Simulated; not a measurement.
## Ba₂Ti₆O₁₃: geometry relaxation (part 3 of 3)

Continued. System: Ba₂Ti₆O₁₃ (21 atoms in the cell). Method: DFT PBEsol, scalar-relativistic, plane waves, PAW, no spin polarisation; cutoff 420 eV, 10×10×4 k-mesh, Gaussian smearing of 0.1 eV. The structure derives from a Materials Project entry.

Geometry of the input (Å; fractional positions):
```
7.5198  -1.9818  0.0000
7.5198  1.9818  0.0000
-1.2848  0.0000  9.0153
Ba 0.9478  0.9478  0.2208
Ba 0.0522  0.0522  0.7792
Ti 0.3306  0.3306  0.5563
Ti 0.6694  0.6694  0.4437
Ti 0.7478  0.7478  0.7766
Ti 0.2522  0.2522  0.2234
Ti 0.3785  0.3785  0.8999
Ti 0.6215  0.6215  0.1001
O  0.5000  0.5000  0.0000
O  0.5715  0.5715  0.3020
O  0.4285  0.4285  0.6980
O  0.6311  0.6311  0.6221
O  0.3689  0.3689  0.3779
O  0.6736  0.6736  0.9204
O  0.3264  0.3264  0.0796
O  0.8008  0.8008  0.5693
O  0.1265  0.1265  0.1111
O  0.8735  0.8735  0.8889
O  0.7410  0.7410  0.2465
O  0.2590  0.2590  0.7535
O  0.1992  0.1992  0.4307
```

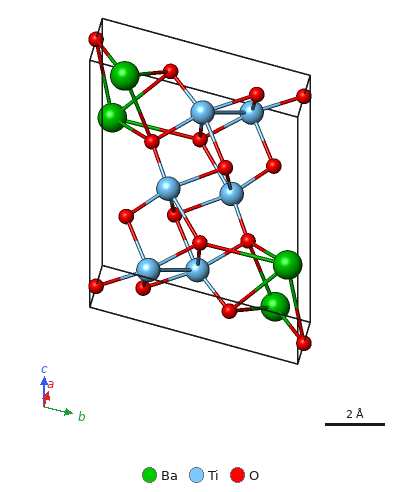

**Figure 1.** The geometry at step 8 of the log (ball-and-stick view of the reduced cell, seen at an oblique angle).

### The program's output, continued
```
  k-point 116: bands = ["-47.0360", "-47.0177", "-46.6495", "-46.6478", "-46.5527", "-46.5509", "-23.5975", "-23.5965", "-23.5248", "-23.4284", "-23.4260", "-23.3647", "-23.2611", "-23.2474", "-23.1253", "-23.1092", "-23.0656", "-23.0614", "-23.0565", "-23.0547", "-22.8952", "-22.8597", "-22.8485", "-22.8477", "-16.1192", "-16.1024", "-8.9452", "-8.6686", "-8.2563", "-8.1346", "-8.1109", "-7.9631", "-7.4947", "-7.4423", "-7.4191", "-7.2543", "-7.1743", "-7.1415", "-7.1086", "-1.3241", "-1.2032", "-1.1864", "-1.1555", "-1.1032", "-1.0690", "4.3772", "4.4957", "4.5091", "4.6302", "4.9646", "5.1115", "5.1298", "5.2202", "5.3318", "5.4902", "5.6899", "5.7463", "5.8097", "6.0202", "6.1058", "6.1298", "6.2077", "6.3070", "6.5732", "6.6024", "6.6348", "6.7287", "6.8138", "6.8994", "6.9346", "7.0254", "7.1430", "7.1676", "7.1681", "7.1893", "7.3227", "7.4307", "7.5040", "7.5043", "7.7364", "7.7901", "7.8398", "7.9490", "8.0736", "10.8215", "11.3445", "11.4873", "11.5336", "11.8496", "11.9220", "12.3251", "12.4001", "12.7166", "12.7422", "12.7848", "12.7916", "13.0245", "13.0603", "13.0734", "13.0790", "13.3072", "13.5147", "13.6160", "13.7930", "13.9015", "14.1712"]
--- Relaxed structure (12 steps of the walk, 9 accepted, 2 SCFs on fresh bases) ---
  F+E_penalty+E_count = -33893.03029997 eV   max|allowed force component| = 3.576e-3 eV/Å   (the final SCF, on the basis selected at the relaxed cell)
  cell:  # Å, volume = 261.4757 Å³
    - [7.412498412256993, -1.9673166788983212, 0.013689736467973454]
    - [7.412498412256993, 1.9673166788983212, 0.013689736467973454]
    - [-1.2500888373522587, -2.3770448360084136e-35, 8.962941675466993]
  atoms:
    - { symbol: Ba, position: [0.9475347467424652, 0.9475347467424652, 0.21714533291481056] }
    - { symbol: Ba, position: [0.05246525325753507, 0.05246525325753507, 0.7828546670851892] }
    - { symbol: Ti, position: [0.33145061304974766, 0.33145061304974766, 0.5551569610993919] }
    - { symbol: Ti, position: [0.6685493869502525, 0.6685493869502525, 0.444843038900608] }
    - { symbol: Ti, position: [0.7485910866354172, 0.7485910866354172, 0.7759744991666829] }
    - { symbol: Ti, position: [0.25140891336458265, 0.25140891336458265, 0.22402550083331688] }
    - { symbol: Ti, position: [0.37786033400586594, 0.37786033400586594, 0.8984498656702539] }
    - { symbol: Ti, position: [0.622139665994134, 0.622139665994134, 0.10155013432974572] }
    - { symbol: O, position: [0.5, 0.5, -2.168404344971009e-19] }
    - { symbol: O, position: [0.5703149605941065, 0.5703149605941065, 0.3029370757113605] }
    - { symbol: O, position: [0.42968503940589353, 0.42968503940589353, 0.6970629242886393] }
    - { symbol: O, position: [0.6305122875426468, 0.6305122875426468, 0.623972864618408] }
    - { symbol: O, position: [0.36948771245735323, 0.36948771245735323, 0.3760271353815918] }
    - { symbol: O, position: [0.6742556008890404, 0.6742556008890404, 0.9211153190132768] }
    - { symbol: O, position: [0.3257443991109597, 0.3257443991109597, 0.07888468098672335] }
    - { symbol: O, position: [0.8018500727868926, 0.8018500727868926, 0.5682274938048114] }
    - { symbol: O, position: [0.12452143886655996, 0.12452143886655996, 0.11373417707855767] }
    - { symbol: O, position: [0.8754785611334401, 0.8754785611334401, 0.8862658229214424] }
    - { symbol: O, position: [0.7427254439969827, 0.7427254439969827, 0.24639516906841] }
    - { symbol: O, position: [0.2572745560030171, 0.2572745560030171, 0.7536048309315901] }
    - { symbol: O, position: [0.1981499272131074, 0.1981499272131074, 0.4317725061951887] }
```

### Trajectory as extended XYZ (Å, eV, eV/Å), 10 of the 14 frames kept, from step=1 to step=14
```
21
Lattice="7.5198 -1.9818 0.0000 7.5198 1.9818 0.0000 -1.2848 0.0000 9.0153" Properties=species:S:1:pos:R:3:forces:R:3 step=1 energy=-33892.93375 pressure_GPa=-3.75
Ba   13.9710    0.0000    1.9905    0.0363   0.0000  -0.1110
Ba   -0.2163    0.0000    7.0248   -0.0363   0.0000   0.1110
Ti    4.2573    0.0000    5.0151    0.0422   0.0000   0.0224
Ti    9.4974    0.0000    4.0002   -0.0422   0.0000  -0.0224
Ti   10.2493    0.0000    7.0013    0.0741   0.0000   0.0631
Ti    3.5054    0.0000    2.0140   -0.0741   0.0000  -0.0631
Ti    4.5362    0.0000    8.1131   -0.1049   0.0000  -0.0286
Ti    9.2185    0.0000    0.9022    0.1049   0.0000   0.0286
O     7.5198    0.0000    0.0000    0.0000   0.0000   0.0000
O     8.2068    0.0000    2.7230    0.0498   0.0000   0.0245
O     5.5479    0.0000    6.2923   -0.0498   0.0000  -0.0245
O     8.6927    0.0000    5.6085    0.1080   0.0000   0.0121
O     5.0620    0.0000    3.4068   -0.1080   0.0000  -0.0121
O     8.9479    0.0000    8.2980    0.0544   0.0000  -0.1759
O     4.8068    0.0000    0.7174   -0.0544   0.0000   0.1759
O    11.3126    0.0000    5.1322    0.0181   0.0000  -0.0104
O     1.7595    0.0000    1.0015   -0.0582   0.0000   0.0764
O    11.9952    0.0000    8.0138    0.0582   0.0000  -0.0764
O    10.8271    0.0000    2.2222    0.1039   0.0000  -0.0820
O     2.9276    0.0000    6.7931   -0.1039   0.0000   0.0820
O     2.4421    0.0000    3.8831   -0.0181   0.0000   0.0104
21
Lattice="7.3588 -1.9696 0.0229 7.3588 1.9696 0.0229 -1.2299 0.0000 8.9459" Properties=species:S:1:pos:R:3:forces:R:3 step=2 energy=-33892.95776 pressure_GPa=0.70 accepted=F
Ba   13.6929    0.0000    1.8733   -0.1423   0.0000   0.5926
Ba   -0.2052    0.0000    7.1183    0.1423   0.0000  -0.5926
Ti    4.2119    0.0000    4.9761    0.2837   0.0000  -0.2551
Ti    9.2758    0.0000    4.0155   -0.2837   0.0000   0.2551
Ti   10.0527    0.0000    6.9672   -0.0755   0.0000  -0.2556
Ti    3.4351    0.0000    2.0244    0.0755   0.0000   0.2556
Ti    4.4649    0.0000    8.0369   -0.3314   0.0000  -0.3127
Ti    9.0228    0.0000    0.9547    0.3314   0.0000   0.3127
O     7.3588    0.0000    0.0229    0.0000   0.0000   0.0000
O     7.9815    0.0000    2.7489    0.3358   0.0000  -0.1793
O     5.5063    0.0000    6.2427   -0.3358   0.0000   0.1793
O     8.4728    0.0000    5.6200    0.3870   0.0000  -0.0814
O     5.0149    0.0000    3.3716   -0.3870   0.0000   0.0814
O     8.7745    0.0000    8.2710    0.1522   0.0000   0.1394
O     4.7133    0.0000    0.7206   -0.1522   0.0000  -0.1394
O    11.1079    0.0000    5.1094   -0.0853   0.0000   0.1263
O     1.6909    0.0000    1.0312   -0.0467   0.0000  -0.0637
O    11.7969    0.0000    7.9604    0.0467   0.0000   0.0637
O    10.6272    0.0000    2.2625   -0.0187   0.0000  -0.2033
O     2.8605    0.0000    6.7291    0.0187   0.0000   0.2033
O     2.3798    0.0000    3.8822    0.0853   0.0000  -0.1263
21
Lattice="7.4186 -1.9687 0.0087 7.4186 1.9687 0.0087 -1.2572 0.0000 8.9617" Properties=species:S:1:pos:R:3:forces:R:3 step=4 energy=-33893.05157 pressure_GPa=-0.02
Ba   13.7864    0.0000    1.9601   -0.0068   0.0000   0.0128
Ba   -0.2064    0.0000    7.0190    0.0068   0.0000  -0.0128
Ti    4.2176    0.0000    4.9845    0.0578   0.0000  -0.0370
Ti    9.3624    0.0000    3.9946   -0.0578   0.0000   0.0370
Ti   10.1303    0.0000    6.9666   -0.0085   0.0000   0.0015
Ti    3.4496    0.0000    2.0125    0.0085   0.0000  -0.0015
Ti    4.4782    0.0000    8.0585   -0.0232   0.0000   0.0203
Ti    9.1017    0.0000    0.9206    0.0232   0.0000  -0.0203
O     7.4186    0.0000    0.0087    0.0000   0.0000   0.0000
O     8.0794    0.0000    2.7204    0.0368   0.0000   0.0187
O     5.5006    0.0000    6.2586   -0.0368   0.0000  -0.0187
O     8.5724    0.0000    5.6010    0.0196   0.0000  -0.0378
O     5.0076    0.0000    3.3780   -0.0196   0.0000   0.0378
O     8.8433    0.0000    8.2619    0.0163   0.0000   0.0224
O     4.7366    0.0000    0.7171   -0.0163   0.0000  -0.0224
O    11.1809    0.0000    5.1078    0.0232   0.0000  -0.0014
O     1.7078    0.0000    1.0131   -0.0054   0.0000   0.0200
O    11.8721    0.0000    7.9660    0.0054   0.0000  -0.0200
O    10.7045    0.0000    2.2270    0.0295   0.0000  -0.0412
O     2.8755    0.0000    6.7521   -0.0295   0.0000   0.0412
O     2.3991    0.0000    3.8712   -0.0232   0.0000   0.0014
21
Lattice="7.4134 -1.9682 0.0129 7.4134 1.9682 0.0129 -1.2512 0.0000 8.9678" Properties=species:S:1:pos:R:3:forces:R:3 step=5 energy=-33893.05219 pressure_GPa=-0.02
Ba   13.7817    0.0000    1.9708   -0.0233   0.0000   0.0001
Ba   -0.2061    0.0000    7.0229    0.0233   0.0000  -0.0001
Ti    4.2189    0.0000    4.9894    0.0150   0.0000  -0.0353
Ti    9.3567    0.0000    4.0042   -0.0150   0.0000   0.0353
Ti   10.1249    0.0000    6.9769   -0.0018   0.0000   0.0159
Ti    3.4507    0.0000    2.0167    0.0018   0.0000  -0.0159
Ti    4.4795    0.0000    8.0643   -0.0255   0.0000   0.0416
Ti    9.0962    0.0000    0.9293    0.0255   0.0000  -0.0416
O     7.4134    0.0000    0.0129    0.0000   0.0000   0.0000
O     8.0753    0.0000    2.7303    0.0170   0.0000   0.0023
O     5.5004    0.0000    6.2634   -0.0170   0.0000  -0.0023
O     8.5675    0.0000    5.6100    0.0104   0.0000  -0.0065
O     5.0081    0.0000    3.3837   -0.0104   0.0000   0.0065
O     8.8425    0.0000    8.2775    0.0225   0.0000  -0.0109
O     4.7332    0.0000    0.7161   -0.0225   0.0000   0.0109
O    11.1761    0.0000    5.1175    0.0212   0.0000  -0.0018
O     1.7059    0.0000    1.0219   -0.0029   0.0000   0.0176
O    11.8698    0.0000    7.9718    0.0029   0.0000  -0.0176
O    10.7016    0.0000    2.2340    0.0162   0.0000  -0.0295
O     2.8741    0.0000    6.7597   -0.0162   0.0000   0.0295
O     2.3996    0.0000    3.8762   -0.0212   0.0000   0.0018
21
Lattice="7.4186 -1.9678 0.0137 7.4186 1.9678 0.0137 -1.2511 0.0000 8.9650" Properties=species:S:1:pos:R:3:forces:R:3 step=7 energy=-33893.05263 pressure_GPa=0.01
Ba   13.7869    0.0000    1.9713    0.0016   0.0000  -0.0012
Ba   -0.2008    0.0000    7.0211   -0.0016   0.0000   0.0012
Ti    4.2242    0.0000    4.9871   -0.0256   0.0000  -0.0120
Ti    9.3619    0.0000    4.0053    0.0256   0.0000   0.0120
Ti   10.1358    0.0000    6.9753    0.0034   0.0000   0.0214
Ti    3.4503    0.0000    2.0171   -0.0034   0.0000  -0.0214
Ti    4.4815    0.0000    8.0660   -0.0030   0.0000   0.0139
Ti    9.1046    0.0000    0.9265    0.0030   0.0000  -0.0139
O     7.4186    0.0000    0.0137    0.0000   0.0000   0.0000
O     8.0843    0.0000    2.7298   -0.0098   0.0000   0.0042
O     5.5018    0.0000    6.2626    0.0098   0.0000  -0.0042
O     8.5753    0.0000    5.6112   -0.0048   0.0000  -0.0067
O     5.0108    0.0000    3.3812    0.0048   0.0000   0.0067
O     8.8524    0.0000    8.2752   -0.0062   0.0000   0.0007
O     4.7338    0.0000    0.7172    0.0062   0.0000  -0.0007
O    11.1851    0.0000    5.1142    0.0093   0.0000   0.0152
O     1.7081    0.0000    1.0215   -0.0094   0.0000   0.0037
O    11.8781    0.0000    7.9709    0.0094   0.0000  -0.0037
O    10.7112    0.0000    2.2285   -0.0009   0.0000   0.0086
O     2.8750    0.0000    6.7639    0.0009   0.0000  -0.0086
O     2.4010    0.0000    3.8782   -0.0093   0.0000  -0.0152
21
Lattice="7.4185 -1.9679 0.0137 7.4185 1.9679 0.0137 -1.2511 0.0000 8.9639" Properties=species:S:1:pos:R:3:forces:R:3 step=8 energy=-33893.05223 pressure_GPa=0.01 accepted=F
Ba   13.7855    0.0000    1.9730    0.0062   0.0000   0.0215
Ba   -0.1997    0.0000    7.0183   -0.0062   0.0000  -0.0215
Ti    4.2205    0.0000    4.9860    0.0491   0.0000  -0.0254
Ti    9.3653    0.0000    4.0053   -0.0491   0.0000   0.0254
Ti   10.1384    0.0000    6.9809   -0.0330   0.0000  -0.0814
Ti    3.4475    0.0000    2.0104    0.0330   0.0000   0.0814
Ti    4.4834    0.0000    8.0648    0.0003   0.0000  -0.0414
Ti    9.1024    0.0000    0.9265   -0.0003   0.0000   0.0414
O     7.4185    0.0000    0.0137    0.0000   0.0000   0.0000
O     8.0834    0.0000    2.7322    0.0148   0.0000  -0.0218
O     5.5025    0.0000    6.2590   -0.0148   0.0000   0.0218
O     8.5750    0.0000    5.6092    0.0246   0.0000   0.0127
O     5.0109    0.0000    3.3821   -0.0246   0.0000  -0.0127
O     8.8510    0.0000    8.2752   -0.0020   0.0000   0.0092
O     4.7348    0.0000    0.7161    0.0020   0.0000  -0.0092
O    11.1864    0.0000    5.1168   -0.0183   0.0000   0.0038
O     1.7058    0.0000    1.0233   -0.0241   0.0000  -0.0238
O    11.8801    0.0000    7.9680    0.0241   0.0000   0.0238
O    10.7105    0.0000    2.2285   -0.0049   0.0000  -0.0281
O     2.8754    0.0000    6.7627    0.0049   0.0000   0.0281
O     2.3995    0.0000    3.8745    0.0183   0.0000  -0.0038
21
Lattice="7.4178 -1.9678 0.0134 7.4178 1.9678 0.0134 -1.2513 0.0000 8.9652" Properties=species:S:1:pos:R:3:forces:R:3 step=10 energy=-33893.05286 pressure_GPa=0.01
Ba   13.7862    0.0000    1.9719   -0.0002   0.0000   0.0036
Ba   -0.2018    0.0000    7.0202    0.0002   0.0000  -0.0036
Ti    4.2222    0.0000    4.9862    0.0018   0.0000  -0.0018
Ti    9.3621    0.0000    4.0058   -0.0018   0.0000   0.0018
Ti   10.1349    0.0000    6.9774   -0.0001   0.0000  -0.0030
Ti    3.4494    0.0000    2.0146    0.0001   0.0000   0.0030
Ti    4.4817    0.0000    8.0657   -0.0032   0.0000  -0.0058
Ti    9.1026    0.0000    0.9263    0.0032   0.0000   0.0058
O     7.4178    0.0000    0.0134    0.0000   0.0000   0.0000
O     8.0830    0.0000    2.7309    0.0010   0.0000  -0.0013
O     5.5014    0.0000    6.2611   -0.0010   0.0000   0.0013
O     8.5742    0.0000    5.6107    0.0023   0.0000   0.0005
O     5.0102    0.0000    3.3813   -0.0023   0.0000  -0.0005
O     8.8502    0.0000    8.2757    0.0001   0.0000  -0.0003
O     4.7342    0.0000    0.7164   -0.0001   0.0000   0.0003
O    11.1843    0.0000    5.1160   -0.0018   0.0000   0.0003
O     1.7056    0.0000    1.0226   -0.0011   0.0000  -0.0014
O    11.8787    0.0000    7.9695    0.0011   0.0000   0.0014
O    10.7098    0.0000    2.2280   -0.0001   0.0000  -0.0004
O     2.8745    0.0000    6.7640    0.0001   0.0000   0.0004
O     2.4000    0.0000    3.8760    0.0018   0.0000  -0.0003
21
Lattice="7.4184 -1.9678 0.0131 7.4184 1.9678 0.0131 -1.2518 0.0000 8.9652" Properties=species:S:1:pos:R:3:forces:R:3 step=11 energy=-33893.05279 pressure_GPa=0.00
Ba   13.7870    0.0000    1.9719    0.0002   0.0000   0.0001
Ba   -0.2021    0.0000    7.0196   -0.0002   0.0000  -0.0001
Ti    4.2222    0.0000    4.9861    0.0002   0.0000  -0.0014
Ti    9.3627    0.0000    4.0054   -0.0002   0.0000   0.0014
Ti   10.1353    0.0000    6.9769   -0.0006   0.0000   0.0003
Ti    3.4496    0.0000    2.0145    0.0006   0.0000  -0.0003
Ti    4.4816    0.0000    8.0655   -0.0007   0.0000  -0.0006
Ti    9.1033    0.0000    0.9260    0.0007   0.0000   0.0006
O     7.4184    0.0000    0.0131    0.0000   0.0000   0.0000
O     8.0836    0.0000    2.7305    0.0001   0.0000  -0.0004
O     5.5013    0.0000    6.2610   -0.0001   0.0000   0.0004
O     8.5748    0.0000    5.6103    0.0002   0.0000  -0.0003
O     5.0102    0.0000    3.3812   -0.0002   0.0000   0.0003
O     8.8505    0.0000    8.2752    0.0001   0.0000  -0.0003
O     4.7344    0.0000    0.7163   -0.0001   0.0000   0.0003
O    11.1848    0.0000    5.1156   -0.0002   0.0000   0.0002
O     1.7058    0.0000    1.0223   -0.0003   0.0000  -0.0002
O    11.8792    0.0000    7.9692    0.0003   0.0000   0.0002
O    10.7105    0.0000    2.2277   -0.0003   0.0000  -0.0003
O     2.8745    0.0000    6.7638    0.0003   0.0000   0.0003
O     2.4002    0.0000    3.8759    0.0002   0.0000  -0.0002
21
Lattice="7.4125 -1.9673 0.0137 7.4125 1.9673 0.0137 -1.2501 0.0000 8.9629" Properties=species:S:1:pos:R:3:forces:R:3 step=13 energy=-33893.03169 pressure_GPa=0.03
Ba   13.7757    0.0000    1.9722    0.0015   0.0000   0.0008
Ba   -0.2008    0.0000    7.0181   -0.0015   0.0000  -0.0008
Ti    4.2198    0.0000    4.9849    0.0009   0.0000   0.0020
Ti    9.3551    0.0000    4.0054   -0.0009   0.0000  -0.0020
Ti   10.1278    0.0000    6.9755    0.0013   0.0000   0.0002
Ti    3.4471    0.0000    2.0148   -0.0013   0.0000  -0.0002
Ti    4.4786    0.0000    8.0631    0.0030   0.0000   0.0014
Ti    9.0963    0.0000    0.9272   -0.0030   0.0000  -0.0014
O     7.4125    0.0000    0.0137    0.0000   0.0000   0.0000
O     8.0762    0.0000    2.7308   -0.0016   0.0000  -0.0017
O     5.4987    0.0000    6.2595    0.0016   0.0000   0.0017
O     8.5673    0.0000    5.6099   -0.0027   0.0000   0.0036
O     5.0076    0.0000    3.3804    0.0027   0.0000  -0.0036
O     8.8444    0.0000    8.2744    0.0024   0.0000  -0.0005
O     4.7305    0.0000    0.7160   -0.0024   0.0000   0.0005
O    11.1771    0.0000    5.1149    0.0006   0.0000  -0.0015
O     1.7039    0.0000    1.0228   -0.0017   0.0000  -0.0004
O    11.8711    0.0000    7.9675    0.0017   0.0000   0.0004
O    10.7029    0.0000    2.2288    0.0028   0.0000  -0.0005
O     2.8720    0.0000    6.7616   -0.0028   0.0000   0.0005
O     2.3978    0.0000    3.8754   -0.0006   0.0000   0.0015
21
Lattice="7.4125 -1.9673 0.0137 7.4125 1.9673 0.0137 -1.2501 0.0000 8.9629" Properties=species:S:1:pos:R:3:forces:R:3 step=14 energy=-33893.03030 pressure_GPa=0.03
Ba   13.7757    0.0000    1.9722    0.0015   0.0000   0.0008
Ba   -0.2008    0.0000    7.0181   -0.0015   0.0000  -0.0008
Ti    4.2198    0.0000    4.9849    0.0009   0.0000   0.0021
Ti    9.3551    0.0000    4.0054   -0.0009   0.0000  -0.0021
Ti   10.1278    0.0000    6.9755    0.0014   0.0000   0.0002
Ti    3.4471    0.0000    2.0148   -0.0014   0.0000  -0.0002
Ti    4.4786    0.0000    8.0631    0.0031   0.0000   0.0014
Ti    9.0963    0.0000    0.9272   -0.0031   0.0000  -0.0014
O     7.4125    0.0000    0.0137    0.0000   0.0000   0.0000
O     8.0762    0.0000    2.7308   -0.0016   0.0000  -0.0017
O     5.4987    0.0000    6.2595    0.0016   0.0000   0.0017
O     8.5673    0.0000    5.6099   -0.0027   0.0000   0.0036
O     5.0076    0.0000    3.3804    0.0027   0.0000  -0.0036
O     8.8444    0.0000    8.2744    0.0024   0.0000  -0.0005
O     4.7305    0.0000    0.7160   -0.0024   0.0000   0.0005
O    11.1771    0.0000    5.1149    0.0007   0.0000  -0.0015
O     1.7039    0.0000    1.0228   -0.0017   0.0000  -0.0004
O    11.8711    0.0000    7.9675    0.0017   0.0000   0.0004
O    10.7029    0.0000    2.2288    0.0028   0.0000  -0.0005
O     2.8720    0.0000    6.7616   -0.0028   0.0000   0.0005
O     2.3978    0.0000    3.8754   -0.0007   0.0000   0.0015
```

### Key numbers

| quantity | value |
| --- | --- |
| outcome | converged |
| space group (tolerance 0.01 Å) | C2/m (12) |
| electrons treated | 170 |
| free energy | −33893.0303 eV |
| Fermi energy | 11.514 eV |
| gap on the k-point mesh | none (metallic) |
| pressure | 0.03 GPa |
| final volume | 261.48 Å³ |
| largest force (length of the vector) at the end | 0.005 eV/Å |
| final cell | a = 7.669 Å, b = 7.669 Å, c = 9.050 Å, α = 97.57°, β = 97.57°, γ = 29.73° |
| hardware | 4 threads of Intel Xeon @ 2.50GHz (Skylake/Cascade Lake), 189 GiB of memory available, shared host |
| wall time | 31 min (CPU time 2 h) |
| peak memory | 2.7 GiB |
